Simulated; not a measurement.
A structure file:

```cif
data_structure
_symmetry_space_group_name_H-M 'F -4 3 m'
_symmetry_Int_Tables_number 216
_cell_length_a 4.9155
_cell_length_b 4.9155
_cell_length_c 4.9155
_cell_angle_alpha 90.000
_cell_angle_beta 90.000
_cell_angle_gamma 90.000
_cell_volume 118.77
loop_
_atom_site_label
_atom_site_type_symbol
_atom_site_symmetry_multiplicity
_atom_site_Wyckoff_symbol
_atom_site_fract_x
_atom_site_fract_y
_atom_site_fract_z
_atom_site_occupancy
Hf1 Hf 4 a 0.00000 0.00000 0.00000 1
N1 N 4 d 0.25000 0.25000 0.75000 1
```

**Characterise the structure given above.**

The stoichiometry is HfN. It takes space group F-43m (No. 216) on a face-centred cubic lattice. This arrangement goes by the name zinc blende (sphalerite type). Atoms per cell: 8 (4 Hf, 4 N). The polyhedra are HfN4 tetrahedra; they share corners. The coordination shell of Hf holds four N in a tetrahedral arrangement at 2.13 Å. The neighbours of N are four Hf in a tetrahedral arrangement at 2.13 Å. Some metal-metal contacts may not be counted. The bonds build a three-dimensional framework.

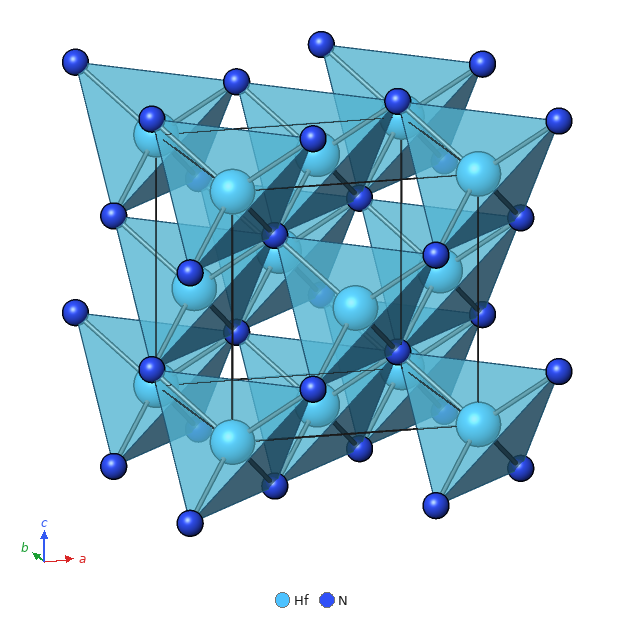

An orthographic polyhedral view of the structure, slightly off an axis. One conventional unit cell is framed, with atoms on its boundary repeated. Some atoms of the next cells are drawn as well.

The structure comes from a structure listed in the Materials Project. Earlier steps of the study may have refined or changed the cell and positions. It was the input of a calculation with the program.

Run time: the PBE single point behind this (8 atoms in its input) took 68 s of wall time on one thread of Arm Neoverse V2, with a peak memory of 0.73 GiB. The command was `dft run input.yaml --threads 1 --pin off --max-ram 2560MiB --backend cpu --events-out ev --progress --plain --runs-dir out`. The host was shared, so the time is rough. The program was a development build.
